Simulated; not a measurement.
System: Os (space group P6_3/mmc).

How it was computed, with an electronic-structure code: plane-wave DFT, no spin polarisation; energies at scaled volumes of the given cell, shape and fractions fixed, counted from the fit's minimum, third-order Birch-Murnaghan fit. All runs: no spin polarisation.

```
       setting        value
        k mesh        6×6×3
   occupations  Fermi–Dirac
smearing width      0.05 eV
    potentials   built-in PAW
   wave cutoff       420 eV
density cutoff      1680 eV
```

Describe the result: the energy against volume, with one curve for each functional. The cases: HSE06; LC-wPBE.

The fitted equilibrium volumes, smallest first, are LC-wPBE 13.474, HSE06 13.826 Å³/atom. The fitted bulk moduli, smallest first, are HSE06 448.3, LC-wPBE 520.0 GPa.

HSE06:
| volume (Å³/atom) | energy (meV/atom) |
| --- | --- |
| 13.14 | 51.99 |
| 13.42 | 17.40 |
| 13.70 | 1.57 |
| 13.98 | 2.42 |
| 14.26 | 18.11 |
| 14.54 | 47.02 |
| 14.82 | 87.70 |

LC-wPBE:
| volume (Å³/atom) | energy (meV/atom) |
| --- | --- |
| 13.14 | 14 |
| 13.42 | 0 |
| 13.70 | 6 |
| 13.98 | 29 |
| 14.26 | 67 |
| 14.54 | 119 |
| 14.82 | 183 |

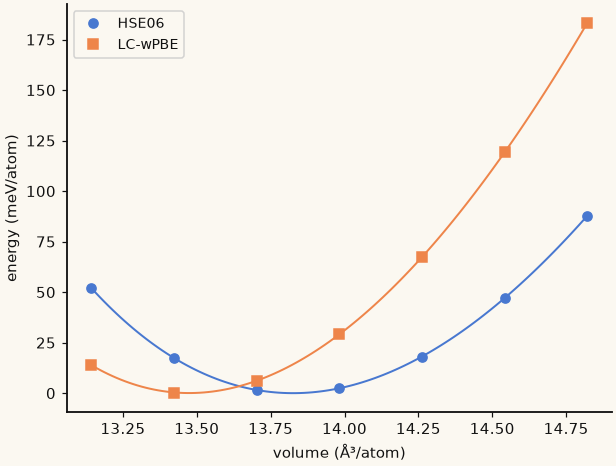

Note: coarse k mesh; the atomic fractions, and in a volume scan the shape, are frozen while scaling, which makes layered, chain and framework solids too stiff.

Wall time of the runs with 2 atoms in the input: HSE06 single point (7 runs), 6.3 to 7 s each; LC-wPBE single point (7 runs), 13 to 15 s each; HSE06 equation of state, 47 s; LC-wPBE equation of state, 95 s. They ran on 2 threads of Arm Neoverse V1 or Arm Neoverse V2. The times give a sense of scale, and aren't a controlled comparison. The hosts were shared, and the program was a development build.
